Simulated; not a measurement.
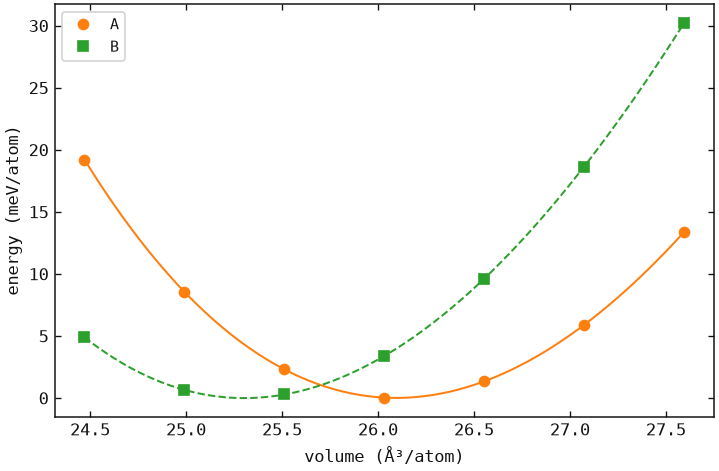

The figure compares two calculations of the energy against volume, each curve from its own zero. The first is for NaGdSe₂, space group R-3m (No. 166).

The cell holds 4 atoms.

Computed with an electronic-structure code: plane-wave DFT, collinear spins; energies at scaled volumes of the given cell, shape and fractions fixed, counted from the fit's minimum, third-order Birch-Murnaghan fit. Level: PBEsol, collinear spin.

```csv
setting,value
k mesh,8×8×8
occupations,Fermi–Dirac
smearing width,0.05 eV
potentials,built-in PAW
wave cutoff,420 eV
density cutoff,1680 eV
```

In the second, the level changes from PBEsol to r2SCAN. The second calculation uses wave cutoff 500.0 eV.

Which of A and B is the second calculation, and what did the change do?

A. The equilibrium volume rises from 25.30 to 26.09 Å³/atom (+3.1 %) and the bulk modulus hardly changes (54.2 and 54.6 GPa).

For PBEsol, limits of the calculation: the atomic fractions, and in a volume scan the shape, are frozen while scaling, which makes layered, chain and framework solids too stiff.

For r2SCAN, limits of the calculation: state may lie high; the atomic fractions, and in a volume scan the shape, are frozen while scaling, which makes layered, chain and framework solids too stiff.

V0 and the bulk modulus come from third-order Birch–Murnaghan fits.

Wall time of the runs with 4 atoms in the input: PBEsol single point (7 runs), 38 to 50 s each; r2SCAN single point (7 runs), 85 s to 2.2 min each; PBEsol equation of state, 5 min; r2SCAN equation of state, 11 min. They ran on 2 threads of Intel Xeon at 2.5 GHz (Skylake/Cascade Lake). The times give a sense of scale, and aren't a controlled comparison. The hosts were shared, so the times are rough. The program was a development build.
